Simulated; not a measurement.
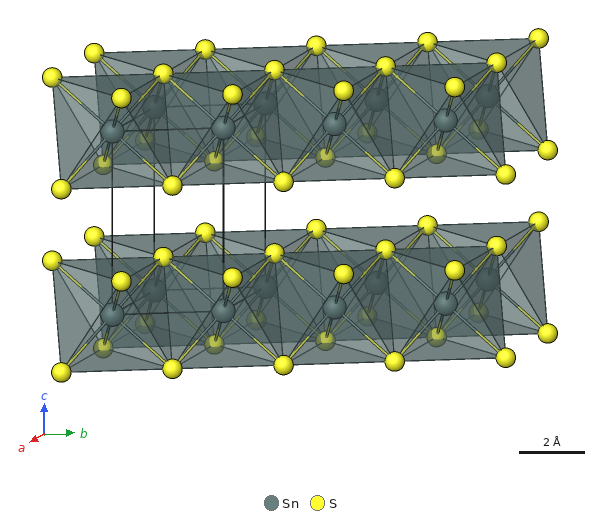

**Figure 1.** The input geometry (polyhedral view of the cell of the calculation, repeated 1 × 3 × 1, seen slightly off an axis; polyhedra are completed across the faces of the cell).

**Run report: SnS₂, single-point calculation**

- system: SnS₂ (P-3m1, 3 atoms in the cell)
- method: DFT r2SCAN, scalar-relativistic, plane waves, PAW, no spin polarisation

The structure derives from an entry of the Crystallography Open Database. It belongs to a series of runs on one base structure; here: ratio of the length along z to the lengths across it x 1.1, volume and fractional coordinates fixed. Figures and captions count atoms from 1; the log counts them from 0 in places.

### Output
```
Engine: dft, x86_64-unknown-linux-gnu
Pseudopotentials: kind: paw
Pseudopotential: Sn, paw, valence charge 14, recommended cutoff 500 eV (meta_gga), Sn.paw
Pseudopotential: S, paw, valence charge 6, recommended cutoff 500 eV (meta_gga), S.paw
Functional definition: r2SCAN
  parameter k0 = 0.174
  parameter k1 = 0.065
  parameter a1 = 4.9479
  exchange = r2scan_x(k0 = k0, k1 = k1, a1 = a1)
  correlation = r2scan_c
Crystal: 3 atoms, lattice volume = 61.605 Å³
Basis set: ecut = 500 eV, 1557 PW (Γ), exchange–correlation on 108×108×180 points (64 copies of the dense FFT grid, shifted against one another)
Bands: 17, of which v1, the nominal top of the filled ones, is band 13 counted from 1 (12 counted from 0)
Symmetry: 12 space group operations
Space group: P-3m1 (ITA 164), of the structure as read, at distance tolerance 3.9e-5 Å
k-points: 100 of 864
Non-local potential: Sn, projectors of the file, l = 0: 2, l = 1: 2, l = 2: 2, l = 3: 2
Non-local potential: S, projectors of the file, l = 0: 2, l = 1: 2, l = 2: 2
PAW form: soft (Blöchl's): semilocal exchange-correlation on the pseudo side does not see the compensation charge
PAW frozen core: Sn, regenerated for the run's functional (the file was generated under x = pbe(κ = 0.804, μ = 0.2195149727645171), c = pbe(β = 0.06672455060314922))
PAW frozen core: S, regenerated for the run's functional (the file was generated under x = pbe(κ = 0.804, μ = 0.2195149727645171), c = pbe(β = 0.06672455060314922))
PAW one-centre angular grid: Sn, 590 points (default); XC on 249 of its mesh's 2787 points in the sphere
PAW one-centre angular grid: S, 302 points (default); XC on 160 Gauss nodes
Initial density: superposition of atomic densities (neutral atoms: chi_scale 0, normalization atom), corrected by the library's trained network
Initial wavefunctions: pseudopotential atomic-orbital guess
Functional: x = r2scan, c = r2scan; τ floored in thin density (d = 2e-4 eV/Å³)
SCF iter   1: F=—  HF=-7851.428015 eV  |F-HF|=—  |Δ(HF+E_count)|=         —  Δρ=6.54e-3  dr2=1.49e-2  dr2_τ=2.17e-2  ethr=1.77e-3  ⟨swp⟩=6.2  Hψ=10030  notcnv=0
preconditioner: auto → Resta (q_TF=auto, 2.363 Å⁻¹)  ε∞=3.0  [insulator: Δε(μ)=1.516 eV  Ē_g=17.123 eV  σ=0.050 eV  W_gap=1.00  n_scr=22 (ndim 8)  ℏωp=24.1 eV  f_vac=0.009  D(μ)=0.00/eV (n_scr^D=0)  ε∞_Penn≈3.0]
SCF iter   2: F=—  HF=-7851.464700 eV  |F-HF|=—  |Δ(HF+E_count)|=   3.67e-2  Δρ=3.49e-3  dr2=4.94e-3  dr2_τ=7.59e-5  ethr=5.72e-5  ⟨swp⟩=2.0  Hψ=4157  notcnv=0
SCF iter   3: F=—  HF=-7851.464683 eV  |F-HF|=—  |Δ(HF+E_count)|=   1.75e-5  Δρ=9.14e-4  dr2=4.27e-4  dr2_τ=2.38e-5  ethr=1.90e-5  ⟨swp⟩=3.0  Hψ=3112  notcnv=0
SCF iter   4: F=—  HF=-7851.464490 eV  |F-HF|=—  |Δ(HF+E_count)|=   1.93e-4  Δρ=1.98e-4  dr2=1.45e-5  dr2_τ=1.65e-6  ethr=1.64e-6  ⟨swp⟩=2.3  Hψ=2844  notcnv=0
SCF iter   5: F=—  HF=-7851.464491 eV  |F-HF|=—  |Δ(HF+E_count)|=   1.20e-6  Δρ=5.03e-5  dr2=1.51e-6  dr2_τ=4.04e-8  ethr=5.59e-8  ⟨swp⟩=2.0  Hψ=2999  notcnv=0
SCF iter   6: F=—  HF=-7851.464492 eV  |F-HF|=—  |Δ(HF+E_count)|=   6.78e-7  Δρ=1.06e-5  dr2=1.00e-7  dr2_τ=4.07e-9  ethr=3.85e-10  ⟨swp⟩=8.4  Hψ=13695  notcnv=0
SCF iter   7: F=-7851.464492 eV  HF=-7851.464492 eV  |F-HF|=2.27e-11  |Δ(HF+E_count)|=   1.65e-8  Δρ=2.21e-6  dr2=3.15e-9  dr2_τ=2.56e-10  ethr=3.85e-10  ⟨swp⟩=8.6  Hψ=10755  notcnv=0
SCF 1 converged in 7 iterations: F = -7851.464492 eV  dr2 = 3.15e-9
  greatest PAW one-centre occupation: 0.993 electrons in one spin orbital (limit 2), on the Sn atom at site 0 (counted from 0), in its partial waves of l = 2
```

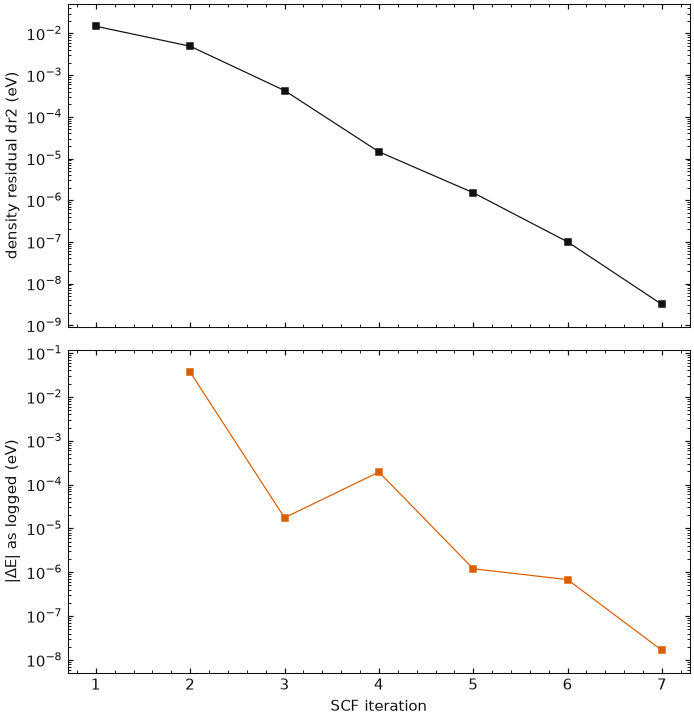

**Figure 2.** Convergence of the self-consistent field: density residual dr2 and size of the energy change against the SCF iteration. The residual falls at every step.

```
SCF converged after 7 iterations
Free energy (F): -7851.464492 eV
Harris-Foulkes:  -7851.464492 eV  (|F-HF|=2.27e-11)
Internal energy: -7851.464492 eV  (E = F + TS)
E sigma→0 (E₀):  -7851.464492 eV
Fermi energy:    8.567519 eV
--- Per-component energies (eV) ---
  E_band       = -103.037584
  E_kinetic    = 403.393690
  E_local      = -1468.207075  (includes V_loc(G=0)·N_el)
  E_nonlocal   = 26.619462
  E_hartree    = 798.765968
  E_xc         = -557.209260
  E_vxc        = -292.201522  (∫ρ·V_xc dr)
  E_paw        = -5385.645339  (= ΣΔE_a)
  E_vpaw       = -385.232941  (= ΣTr[D̂ρ^β])
  E_aug_tail   = 0.000002  (compensation charges beyond the density's cutoff)
  E_vtau       = 15.057387  (kinetic-family band-sum trace: ∫τ·v_τ [+ j·A + Jᵃ·Aᵃ] dr)
  E_ewald      = -1669.697724
  E_core_change = 0.515786  (= ΣΔE_core)
  E_smearing   = -0.000000  (= −TS)
  E_closure    = 0.000000  (closes the sum)
  Σ components = -7851.464492   (vs F -7851.464492, Δ=0.00e0)
--- Forces (eV/Å), atoms counted from 1 ---
  atom   1  Sn     0.00000000     0.00000000     0.00000000
  atom   2  S     -0.00000000    -0.00000000    -0.46543996
  atom   3  S     -0.00000000     0.00000000     0.46543996
  max |Σ_I F_I| component: 5.55e-17 eV/Å
--- Stress (GPa, compression-positive) ---
       10.773204      -0.000000       0.000000
        0.000000      10.773204      -0.000000
        0.000000      -0.000000       0.617699
  P = ⅓ Tr σ = 7.3880 GPa (73.880 kbar)
--- Band table (eV; the first three rows and the last of 100) ---
  k-point 0: bands = ["-14.0843", "-14.0843", "-13.9983", "-13.9635", "-13.9635", "-7.2659", "-5.0478", "1.1017", "7.3296", "7.3296", "7.3592", "7.5647", "7.5647", "10.6361", "12.4266", "14.1044", "14.1044"]
  k-point 1: bands = ["-14.0843", "-14.0843", "-13.9982", "-13.9635", "-13.9635", "-7.2128", "-5.1771", "1.4018", "6.7344", "7.2788", "7.2788", "7.6304", "7.6304", "11.1007", "12.4606", "14.0168", "14.0168"]
  k-point 2: bands = ["-14.0843", "-14.0843", "-13.9980", "-13.9636", "-13.9636", "-7.0883", "-5.4426", "2.1427", "5.5637", "7.2131", "7.2131", "7.7264", "7.7264", "11.8047", "12.5276", "13.8526", "13.8526"]
  k-point 99: bands = ["-14.1055", "-14.1055", "-13.9828", "-13.9828", "-13.9191", "-4.2539", "-4.2539", "0.4232", "3.1002", "3.1002", "3.5403", "7.0966", "7.0966", "11.0633", "12.8530", "12.8530", "14.8962"]
```

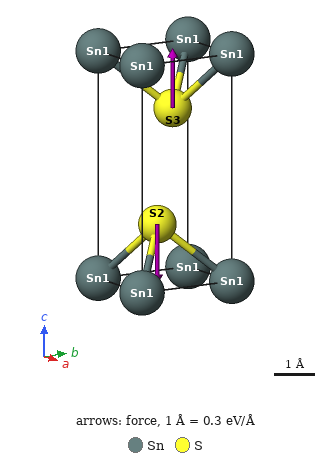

**Figure 3.** Forces on the atoms as pink arrows (ball-and-stick view of the cell of the calculation, seen slightly off an axis; atoms are numbered from 1 in the order of the input). The largest act on S2, S3 (0.47 eV/Å). The geometry is not a stationary point of this energy.

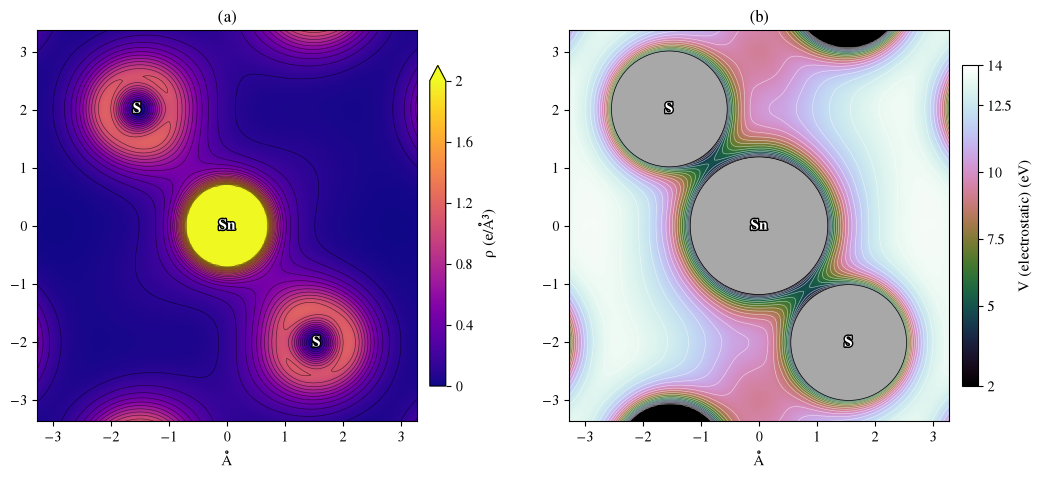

**Figure 4.** (a) valence pseudo-density; (b) electrostatic potential (local pseudopotential plus Hartree) felt by an electron on the (110) plane of the conventional cell. Grey discs, where drawn, cover atomic cores. Atoms in the plane: Sn and S. Sn–S (2.54 Å): ρ at the midpoint is about 0.48 e/Å³. Away from the nuclei the density in this plane falls to 0.01 e/Å³ at its lowest. Outside the cores the potential energy rises away from the atoms and is highest about 2.4 Å from the nearest atoms; outside the discs it spans about 11 eV, and its zero is arbitrary. Core electrons are frozen (PAW), so the fields are smoothed inside the atomic spheres.

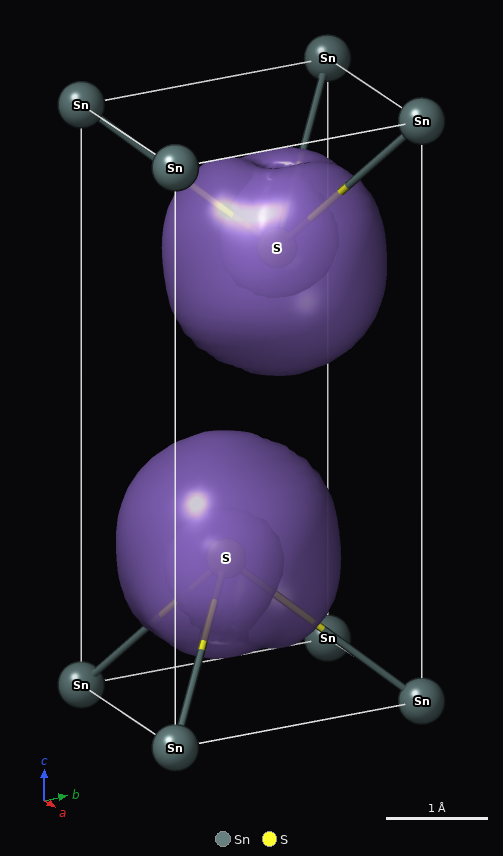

**Figure 5.** Isosurface of the ELF at 0.75 (purple), seen slightly off an axis. Only the valence region is drawn (cores and ρ < 0.01 e/Å³ removed). Sticks mark near contacts. The outline is the cell set on symmetry axes. Profiles from the grid: Sn–S (2.54 Å): the ELF is about 0.55 at the midpoint.

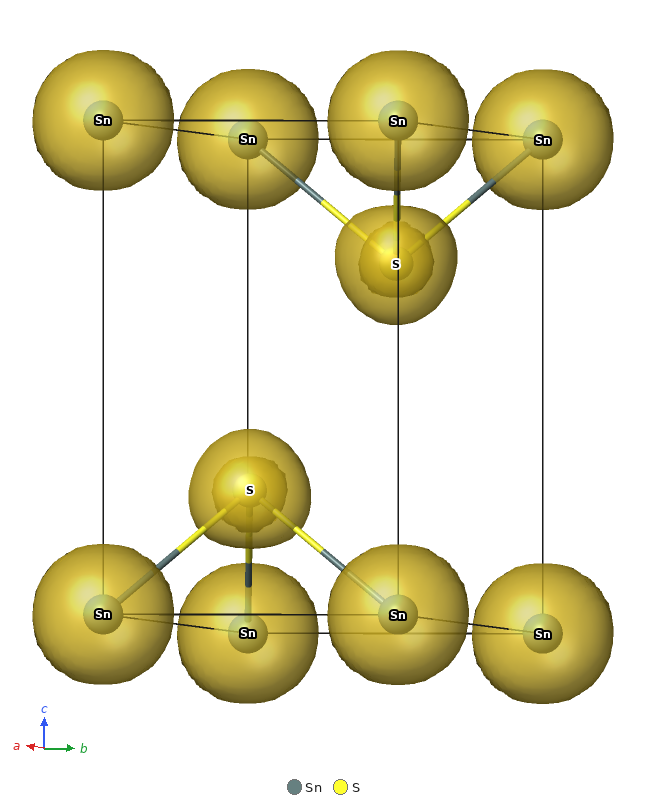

**Figure 6.** Isosurface of the valence electron density at 1 e/Å³ (yellow), seen at an oblique angle. Sticks mark near contacts. The outline is the cell set on symmetry axes. At this value the density breaks into separate islands; it holds about 45 % of the electrons treated as valence (semicore included). It is pinched off along the Sn–S (2.54 Å) contacts. On the grid the lowest density along these lines, outside the cores, is 0.47 e/Å³ (Sn–S, 2.54 Å).

The run was set up as follows.

### Input
```yaml
crystal:
  lattice:
    - [3.4857789935, 0.0, 0.0]
    - [-1.7428894967, 3.0187731604, 0.0]
    - [0.0, 0.0, 5.8544186888]
  atoms:
    - { symbol: Sn, position: [0.0, 0.0, 0.0] }
    - { symbol: S, position: [0.6666666667, 0.3333333333, 0.2639] }
    - { symbol: S, position: [0.3333333333, 0.6666666667, 0.7361] }
basis:
  ecutwfc: 500
kpoints:
  mp_grid: { grid: [12, 12, 6] }
hamiltonian:
  xc: r2scan
scf:
  occupations: { method: gaussian, width: 0.05 }
output:
  forces: true
  stress: true
  eigenvalues: true
  write_density: true
  write_potential: true
  elf: true
  volumetric_format: npy
```

Run as:
```bash
dft run input.yaml --threads 1 --pin off --max-ram 2560MiB --backend cpu --events-out ev --progress --plain --runs-dir out
```

### Summary

```json
{"quantity": "outcome", "value": "converged"}
{"quantity": "space group (tolerance 0.01 Å)", "value": "P-3m1 (164)"}
{"quantity": "electrons treated", "value": "26"}
{"quantity": "free energy", "value": "−7851.4645 eV"}
{"quantity": "Fermi energy", "value": "8.568 eV"}
{"quantity": "gap on the k-point mesh", "value": "1.54 eV"}
{"quantity": "pressure", "value": "7.39 GPa"}
{"quantity": "largest force (length of the vector)", "value": "0.465 eV/Å"}
{"quantity": "hardware", "value": "1 thread of AMD EPYC (Zen 3), 64 GiB of memory available, shared host"}
{"quantity": "wall time", "value": "31 s"}
{"quantity": "peak memory", "value": "0.59 GiB"}
```
